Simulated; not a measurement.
Single-point calculation, with input and output: In8Ga16SeN23 (part 2 of 2)

Continued. System: In8Ga16SeN23 (defect cell, 48 atoms in the cell). Method: DFT PBE, scalar-relativistic, plane waves, PAW, spin-polarised; cutoff 420 eV, 2×2×2 k-mesh, Gaussian smearing of 0.05 eV, collinear spins. The structure derives from a Materials Project entry.

What the program printed, continued
```
  k-point 0 ↑: bands = ["-37.1208", "-37.1196", "-37.1137", "-37.1105", "-37.1052", "-5.7479", "-5.4433", "-5.4079", "-5.3583", "-5.3301", "-5.2925", "-5.2819", "-5.2503", "-5.2220", "-5.2130", "-5.1902", "-5.1746", "-5.1598", "-5.1441", "-5.1361", "-5.1196", "-5.0666", "-5.0400", "-5.0243", "-5.0078", "-5.0000", "-4.9564", "-4.9325", "-4.6437", "-3.9942", "-3.9660", "-3.9444", "-3.9292", "-3.9180", "-3.9071", "-3.8990", "-3.8865", "-3.8641", "-3.8225", "-3.8134",
      "-3.7988", "-3.7945", "-3.7850", "-3.7833", "-3.7732", "-3.7641", "-3.7134", "-3.6945", "-3.6422", "-3.6385", "-3.6301", "-3.6232", "-3.6193", "-3.6171", "-3.6123", "-3.6088", "-3.6020", "-3.5940", "-3.5919", "-3.5883", "-3.5875", "-3.5781", "-3.5775", "-3.5754", "-3.5654", "-3.5625", "-3.5553", "-3.5478", "-3.5459", "-3.5425", "-3.5370", "-3.5324", "-3.5270", "-3.5167", "-3.5135", "-3.5127", "-3.5065", "-3.5019", "-3.4985", "-3.4910",
      "-3.4878", "-3.4830", "-3.4779", "-3.4735", "-3.4670", "-3.4661", "-3.4600", "-3.4512", "-3.4493", "-3.4486", "-3.4464", "-3.4397", "-3.4327", "-3.4291", "-3.4231", "-3.4227", "-3.4191", "-3.4130", "-3.4125", "-3.4075", "-3.4033", "-3.3934", "-3.3890", "-3.3861", "-3.3807", "-3.3785", "-3.3754", "-3.3694", "-3.3660", "-3.3643", "-3.3499", "-3.3432", "-3.3410", "-3.3359", "-3.3341", "-3.3300", "-3.3232", "-3.3121", "-3.2965", "-3.2942",
      "-3.2866", "-3.2810", "-3.2763", "-3.2671", "-3.2571", "-3.2401", "-3.1840", "-3.1368", "-2.7289", "-2.6311", "-2.5703", "-2.5416", "-2.4676", "-2.4440", "-2.4125", "-2.3776", "-2.0842", "-2.0141", "-1.9190", "-1.8575", "-1.8321", "-1.7361", "-1.7163", "-1.6071", "-1.6013", "-1.6005", "-1.5257", "-1.4301", "-1.4175", "3.1002", "3.4727", "3.4951", "3.5609", "3.5969", "3.9758", "4.0119", "4.1249", "4.1794", "4.3864", "4.5021",
      "4.6181", "4.6593", "4.7856", "4.8311", "4.9039", "4.9461", "5.0010", "5.1034", "5.1424", "5.1843", "5.3446", "5.3834", "6.0633", "6.0881", "6.1416", "6.1615", "6.5230", "6.5654", "6.7178", "6.8085", "6.9120", "6.9784", "7.0262", "7.0680", "7.1034", "7.1835", "7.2158", "7.2282", "7.4914", "7.5647", "7.5838", "7.6148", "7.6638", "7.6862", "7.7320", "7.7789", "7.8482", "7.9464", "7.9971", "8.0171",
      "8.2273", "8.2649", "8.3157", "8.3392", "8.3759", "8.4607", "8.4985", "8.5220", "8.5482", "8.6144", "8.7073", "8.7745", "8.8086", "8.8492", "8.9212", "8.9909", "9.0060", "9.0784", "9.6696", "9.7054", "9.7318", "10.6352", "12.9861", "13.0142", "13.1138", "13.4941", "13.5723", "13.6154", "13.7975", "13.8810", "14.1181", "14.1756", "14.3002", "14.4221", "14.6198", "14.6386", "14.7986", "14.8537", "14.9872", "15.0060"]
  k-point 1 ↑: bands = ["-37.1208", "-37.1196", "-37.1137", "-37.1105", "-37.1052", "-5.6563", "-5.5998", "-5.3726", "-5.3563", "-5.3177", "-5.2856", "-5.2595", "-5.2492", "-5.2365", "-5.2188", "-5.1970", "-5.1866", "-5.1546", "-5.1394", "-5.1318", "-5.1145", "-5.0690", "-5.0428", "-5.0236", "-5.0121", "-5.0021", "-4.9524", "-4.9306", "-4.6446", "-3.9940", "-3.9652", "-3.9446", "-3.9290", "-3.9172", "-3.9073", "-3.8992", "-3.8875", "-3.8648", "-3.8227", "-3.8119",
      "-3.7978", "-3.7915", "-3.7820", "-3.7797", "-3.7754", "-3.7671", "-3.7103", "-3.6898", "-3.6394", "-3.6323", "-3.6279", "-3.6252", "-3.6204", "-3.6140", "-3.6108", "-3.6069", "-3.6038", "-3.5982", "-3.5949", "-3.5915", "-3.5838", "-3.5780", "-3.5756", "-3.5728", "-3.5664", "-3.5635", "-3.5596", "-3.5589", "-3.5520", "-3.5492", "-3.5402", "-3.5375", "-3.5244", "-3.5199", "-3.5186", "-3.5114", "-3.5088", "-3.5047", "-3.5008", "-3.4986",
      "-3.4939", "-3.4874", "-3.4845", "-3.4761", "-3.4700", "-3.4686", "-3.4665", "-3.4562", "-3.4544", "-3.4483", "-3.4426", "-3.4380", "-3.4357", "-3.4295", "-3.4251", "-3.4230", "-3.4192", "-3.4144", "-3.4139", "-3.4077", "-3.4019", "-3.3977", "-3.3931", "-3.3841", "-3.3826", "-3.3739", "-3.3707", "-3.3652", "-3.3645", "-3.3613", "-3.3515", "-3.3495", "-3.3435", "-3.3410", "-3.3384", "-3.3312", "-3.3297", "-3.3265", "-3.3111", "-3.3000",
      "-3.2983", "-3.2935", "-3.2829", "-3.2786", "-3.2644", "-3.2589", "-3.2453", "-2.8235", "-2.7638", "-2.6445", "-2.6116", "-2.4581", "-2.3163", "-2.2682", "-2.2264", "-2.1353", "-2.0948", "-2.0699", "-2.0286", "-2.0133", "-1.9753", "-1.9238", "-1.8905", "-1.8568", "-1.8390", "-1.4530", "-1.4284", "-1.3247", "-1.3055", "3.4282", "3.4653", "3.5312", "3.6253", "3.8586", "3.9372", "4.1951", "4.2514", "4.2570", "4.3870", "4.4318",
      "4.4478", "4.4997", "4.5374", "4.6574", "4.7579", "4.8565", "5.0269", "5.0404", "5.0885", "5.1193", "5.1756", "5.4685", "5.5431", "6.0937", "6.1200", "6.2078", "6.2822", "6.7101", "6.7464", "6.7814", "6.8846", "6.9384", "7.0572", "7.3359", "7.4431", "7.4821", "7.5073", "7.5714", "7.6618", "7.6923", "7.7215", "7.7574", "7.7641", "7.8136", "7.8470", "7.8898", "7.9359", "7.9716", "8.0264", "8.0845",
      "8.0966", "8.1251", "8.1738", "8.2380", "8.2938", "8.3561", "8.3772", "8.4442", "8.4708", "8.5525", "8.5722", "8.6027", "8.6119", "8.6528", "8.7160", "8.8236", "8.8457", "9.4162", "9.4634", "9.5185", "9.5435", "11.9567", "11.9971", "13.2755", "13.3229", "13.4256", "13.5520", "13.7241", "13.8121", "13.9444", "14.0471", "14.1986", "14.2656", "14.4400", "14.5717", "14.6197", "14.7517", "14.7849", "14.9353", "15.0309"]
  k-point 2 ↑: bands = ["-37.1208", "-37.1196", "-37.1137", "-37.1105", "-37.1052", "-5.5566", "-5.5309", "-5.4414", "-5.3835", "-5.3670", "-5.2954", "-5.2748", "-5.2718", "-5.2183", "-5.1942", "-5.1856", "-5.1749", "-5.1480", "-5.1346", "-5.1211", "-5.1084", "-5.0775", "-5.0414", "-5.0350", "-5.0164", "-5.0016", "-4.9739", "-4.9318", "-4.6448", "-3.9935", "-3.9658", "-3.9318", "-3.9278", "-3.9104", "-3.9066", "-3.8946", "-3.8874", "-3.8773", "-3.8181", "-3.8117",
      "-3.8031", "-3.7925", "-3.7826", "-3.7761", "-3.7671", "-3.7583", "-3.7134", "-3.6901", "-3.6376", "-3.6361", "-3.6309", "-3.6273", "-3.6158", "-3.6126", "-3.6091", "-3.6007", "-3.5958", "-3.5917", "-3.5885", "-3.5813", "-3.5774", "-3.5767", "-3.5697", "-3.5672", "-3.5646", "-3.5566", "-3.5551", "-3.5490", "-3.5440", "-3.5400", "-3.5363", "-3.5338", "-3.5332", "-3.5266", "-3.5214", "-3.5192", "-3.5148", "-3.5088", "-3.5064", "-3.5032",
      "-3.4995", "-3.4927", "-3.4848", "-3.4818", "-3.4740", "-3.4699", "-3.4591", "-3.4566", "-3.4526", "-3.4499", "-3.4459", "-3.4430", "-3.4381", "-3.4329", "-3.4306", "-3.4214", "-3.4170", "-3.4148", "-3.4081", "-3.4024", "-3.3984", "-3.3948", "-3.3904", "-3.3852", "-3.3795", "-3.3776", "-3.3684", "-3.3648", "-3.3580", "-3.3556", "-3.3509", "-3.3490", "-3.3391", "-3.3347", "-3.3270", "-3.3240", "-3.3205", "-3.3179", "-3.3085", "-3.3054",
      "-3.3023", "-3.2886", "-3.2848", "-3.2758", "-3.2692", "-3.2615", "-3.2415", "-3.1556", "-3.0599", "-2.6441", "-2.6058", "-2.5596", "-2.4666", "-2.3417", "-2.2732", "-2.1981", "-2.1272", "-2.0438", "-1.8769", "-1.8602", "-1.8419", "-1.8290", "-1.6138", "-1.5600", "-1.5373", "-1.5153", "-1.4731", "-1.4347", "-1.3707", "3.4172", "3.4493", "3.5016", "3.5909", "3.6157", "3.7126", "3.7370", "3.8355", "4.1240", "4.1870", "4.3220",
      "4.5207", "4.6296", "4.6883", "4.7084", "4.7958", "4.9998", "5.0522", "5.1463", "5.2354", "5.7570", "5.8268", "5.8688", "5.9201", "6.0909", "6.1689", "6.2305", "6.3313", "6.3897", "6.7261", "6.8581", "7.0174", "7.1213", "7.1599", "7.2910", "7.3456", "7.3780", "7.4387", "7.4545", "7.4963", "7.5080", "7.5278", "7.5769", "7.6122", "7.6340", "7.7095", "7.7427", "7.7936", "7.8240", "7.8743", "7.9606",
      "7.9774", "8.0263", "8.2045", "8.2379", "8.2625", "8.2790", "8.3685", "8.4150", "8.5124", "8.5663", "8.6231", "8.6645", "8.7096", "8.8174", "8.9123", "8.9301", "8.9615", "9.1670", "9.2406", "9.2926", "9.3770", "12.5345", "12.6530", "13.2201", "13.4518", "13.4837", "13.6575", "13.9174", "14.0493", "14.1963", "14.2905", "14.4037", "14.4168", "14.5069", "14.6922", "14.7241", "14.8702", "14.9673", "15.0855", "15.2009"]
  k-point 7 ↓: bands = ["-37.1208", "-37.1196", "-37.1137", "-37.1105", "-37.1052", "-5.5069", "-5.4840", "-5.4296", "-5.4058", "-5.3915", "-5.3104", "-5.2707", "-5.2490", "-5.2362", "-5.2125", "-5.2071", "-5.1791", "-5.1752", "-5.1344", "-5.1263", "-5.0962", "-5.0554", "-5.0414", "-5.0245", "-5.0191", "-5.0137", "-4.9690", "-4.9279", "-4.6450", "-3.9855", "-3.9662", "-3.9377", "-3.9206", "-3.9124", "-3.9059", "-3.8962", "-3.8868", "-3.8607", "-3.8256", "-3.8080",
      "-3.7988", "-3.7852", "-3.7782", "-3.7775", "-3.7678", "-3.7495", "-3.7065", "-3.6829", "-3.6405", "-3.6331", "-3.6264", "-3.6212", "-3.6176", "-3.6145", "-3.6061", "-3.5988", "-3.5937", "-3.5888", "-3.5813", "-3.5765", "-3.5761", "-3.5674", "-3.5654", "-3.5629", "-3.5595", "-3.5553", "-3.5544", "-3.5482", "-3.5452", "-3.5365", "-3.5306", "-3.5254", "-3.5214", "-3.5203", "-3.5119", "-3.5100", "-3.5084", "-3.5024", "-3.5006", "-3.4971",
      "-3.4915", "-3.4821", "-3.4793", "-3.4712", "-3.4668", "-3.4655", "-3.4546", "-3.4530", "-3.4494", "-3.4460", "-3.4383", "-3.4342", "-3.4308", "-3.4251", "-3.4206", "-3.4146", "-3.4111", "-3.4064", "-3.4016", "-3.3975", "-3.3941", "-3.3917", "-3.3870", "-3.3825", "-3.3784", "-3.3748", "-3.3684", "-3.3665", "-3.3642", "-3.3577", "-3.3438", "-3.3416", "-3.3352", "-3.3306", "-3.3248", "-3.3218", "-3.3189", "-3.3161", "-3.3084", "-3.2959",
      "-3.2875", "-3.2805", "-3.2771", "-3.2687", "-3.2467", "-3.2421", "-3.2227", "-3.1774", "-3.1463", "-3.1342", "-3.0389", "-2.5974", "-2.5433", "-2.4193", "-2.3983", "-2.1087", "-2.0524", "-1.9642", "-1.7461", "-1.7160", "-1.6383", "-1.6042", "-1.5845", "-1.5664", "-1.5524", "-1.5108", "-1.4843", "-1.4667", "-1.3197", "3.3282", "3.3651", "3.4397", "3.5618", "3.6168", "3.6896", "4.0497", "4.1335", "4.3628", "4.4212", "4.4574",
      "4.4626", "4.5079", "4.7197", "4.7978", "4.9047", "4.9128", "4.9643", "5.7497", "5.7914", "5.8234", "5.8704", "5.8892", "5.9225", "5.9471", "6.0250", "6.0527", "6.0682", "6.1069", "6.1263", "6.1821", "6.2032", "6.2839", "6.4858", "6.5607", "6.8661", "6.8997", "7.0007", "7.0393", "7.1032", "7.2797", "7.5679", "7.6524", "7.6905", "7.8242", "7.8930", "7.9327", "8.0628", "8.1220", "8.2450", "8.3139",
      "8.4510", "8.4792", "8.5191", "8.5771", "8.6231", "8.6833", "8.7160", "8.7194", "8.7380", "8.7926", "8.8825", "8.9048", "8.9424", "8.9910", "9.0203", "9.0580", "9.1247", "9.2068", "9.2296", "9.2488", "9.3479", "12.8185", "12.9658", "12.9868", "13.1338", "13.2566", "13.6013", "13.7064", "13.8294", "13.8805", "13.9676", "14.1559", "14.4090", "14.5570", "14.6155", "14.8129", "15.0078", "15.0825", "15.2228", "15.2810"]
--- Löwdin populations: 48 sites ---
  site symbol       q [e]    m [muB]
     0     In     12.0605    -0.0000
     1     In     12.0571    -0.0000
     2     In     12.0570    -0.0000
     3     In     12.0641    -0.0000
     4     In     12.0467    -0.0000
     5     In     12.0623    -0.0000
     6     In     12.0546    -0.0000
     7     In     12.1727     0.0000
     8     Ga     12.2795    -0.0000
     9     Ga     12.2716    -0.0000
    10     Ga     12.3824    -0.0000
    11     Ga     12.2830    -0.0000
    12     Ga     12.2806    -0.0000
    13     Ga     12.2741    -0.0000
    14     Ga     12.2809    -0.0000
    15     Ga     12.2721    -0.0000
    16     Ga     12.2650    -0.0000
    17     Ga     12.2801    -0.0000
    18     Ga     12.2884    -0.0000
    19     Ga     12.3817    -0.0000
    20     Ga     12.3887    -0.0000
    21     Ga     12.2688    -0.0000
    22     Ga     12.2738    -0.0000
    23     Ga     12.2904    -0.0000
    24     Se     16.0076    -0.0000
    25      N      5.7577    -0.0000
    26      N      5.7588    -0.0000
    27      N      5.7617    -0.0000
    28      N      5.7582     0.0000
    29      N      5.7580     0.0000
    30      N      5.7621     0.0000
    31      N      5.7587     0.0000
    32      N      5.7565    -0.0000
    33      N      5.7586     0.0000
    34      N      5.7605     0.0000
    35      N      5.7599    -0.0000
    36      N      5.7598     0.0000
    37      N      5.7607     0.0000
    38      N      5.7571    -0.0000
    39      N      5.7572    -0.0000
    40      N      5.7922     0.0000
    41      N      5.7955     0.0000
    42      N      5.7927     0.0000
    43      N      5.7884     0.0000
    44      N      5.7891    -0.0000
    45      N      5.7893     0.0000
    46      N      5.7920     0.0000
    47      N      5.7896    -0.0000
  spilling = 0.002126 (of n_electrons = 443.000000)
--- Band densities, each state counted as filled ---
  window                                       electrons  max residual (eV)  cut levels
  e_range: [-0.25, 0.25]             1.000000 + 1.000000             2.2e-6           0
  e_range: [-1.2, 0]                 0.375000 + 0.375000             1.7e-6           0
  e_range: [0, 1.2]                  5.125000 + 5.125000             2.3e-6           0
```

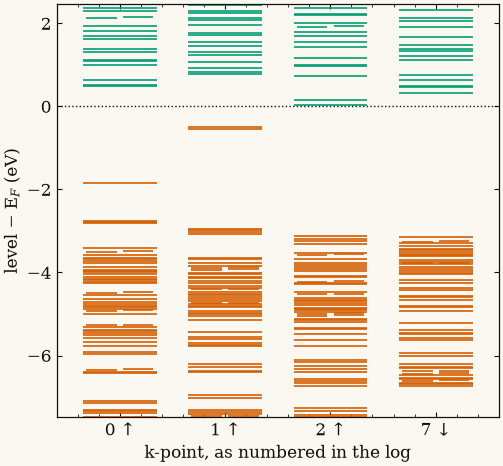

Fig. 1: Kohn–Sham levels near the Fermi level (dotted) at the few k-points that the log prints; levels within 0.02 eV of each other stand side by side. The system is metallic on the full mesh.

Results in brief

- outcome: converged
- electrons treated: 443
- free energy: −119621.9236 eV
- Fermi energy: 12.488 eV
- gap on the k-point mesh: none (metallic)
- net moment of the cell: 0.00 μB
- integrated absolute moment: 0.00 μB
- largest force (length of the vector): 0.032 eV/Å
- hardware: 8 threads of Arm Neoverse V1, 24 GiB of memory available, shared host
- wall time: 2.6 min (CPU time 21 min)
- peak memory: 7.6 GiB

Remarks

The program warns: no lower state was ruled out.
